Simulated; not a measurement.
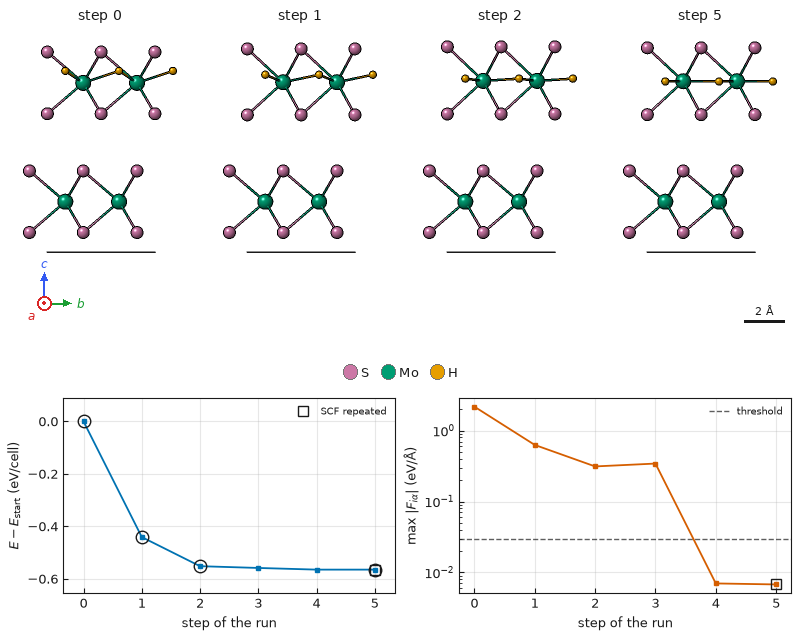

Frames of a constrained relaxation of a slab of composition Mo₂HS₄ (cut from the R3m phase), marked on the history of the run. A ball-and-stick model of the 2 × 2 repeat of the cell, outlined in the plane, without the vacuum, seen along the a axis.

Case: H put at a hollow S-S-S site. The slab is the (0 0 1) face of MoS2 with H on it. 3 atoms are held fixed.

All numbers below come from DFT PBE+D3(BJ), scalar-relativistic, plane waves, PAW.

Input
```yaml
crystal:
  lattice:
    - [3.1529487575, 0.0, 0.0]
    - [-1.5764743788, 2.7305337209, 0.0]
    - [0.0, 0.0, 28.1237673923]
  atoms:
    - { symbol: S, position: [0.3333333333, 0.6666666667, 0.302235468] }
    - { symbol: Mo, position: [0.6666666667, 0.3333333333, 0.3578603801] }
    - { symbol: S, position: [0.3333333333, 0.6666666667, 0.4134308266] }
    - { symbol: S, position: [0.0, 0.0, 0.5166419865] }
    - { symbol: Mo, position: [0.3333333333, 0.6666666667, 0.5723003787] }
    - { symbol: S, position: [0.0, 0.0, 0.628054299] }
    - { symbol: H, position: [0.6666666667, 0.3333333333, 0.5939194696], spin: 1.0 }
basis:
  ecutwfc: 420
kpoints:
  mp_grid: { grid: [9, 9, 1] }
hamiltonian:
  xc: pbe
  dispersion: d3bj
scf:
  occupations: { method: gaussian, width: 0.05 }
output:
  forces: true
  eigenvalues: true
  populations: true
  write_density: true
  write_potential: true
  elf: true
  volumetric_format: npy
magnetization:
  spin_polarized: true
relax:
  adjacent_minimum: "off"
  f_tol: 0.03
  max_steps: 70
  constraints: [{ sites: [0, 1, 2] }]
efield:
  axis: 3
  dipole_correction: true
  ramp_width: 0.04
```

Launched with:
```bash
dft run input.yaml --threads 2 --pin off --max-ram 5120MiB --backend cpu --events-out ev --progress --plain --runs-dir out
```

Question: Describe the path.

Answer: The largest move is that of H7, 0.54 Å along the normal (−c). Largest moves by element: H 0.54 Å, S 0.21 Å, Mo 0.08 Å. The cell stays as it was. Near-neighbour distances that change, for instance: Mo5–H7 1.919 → 1.820 Å, Mo5–S6 2.403 → 2.489 Å. Among the angles between lasting bonds that change: Mo5–H7–Mo5 110.5° → 120.0°, Mo5–S4–Mo5 82.1° → 78.7°. After 4 accepted moves (5 points after the start) the energy has fallen by 0.565 eV per cell of the calculation. The largest force component left free by the constraints goes from 2.2 to 0.0068 eV/Å. 1 step only repeated the SCF at the same geometry. From step 0 to 1: H7 moves most (0.19 Å), energy −0.441 eV per cell of the calculation. From step 1 to 2: H7 moves most (0.20 Å), energy −0.111 eV per cell of the calculation. From step 2 to 5: H7 moves most (0.14 Å), energy −13.1 meV per cell of the calculation.

```
step  E − E(0), meV/atom  largest force component, eV/Å                         note
   0                0.00                         2.1745                             
   1              -62.93                         0.6276                             
   2              -78.78                         0.3123                             
   3              -79.75                         0.3427                             
   4              -80.66                         0.0070                             
   5              -80.66                         0.0068  same geometry, SCF repeated
```

Limits of the set-up: the periodic images lie only 3.2 Å apart, so the values are limited by the cell's size.

Run time: the PBE+D3(BJ) relaxation behind this (7 atoms in its input) took 1.7 min (wall time) on 2 threads of Arm Neoverse V2, with a peak memory of 0.56 GiB. The host was shared, so the time is rough. The program was a development build.
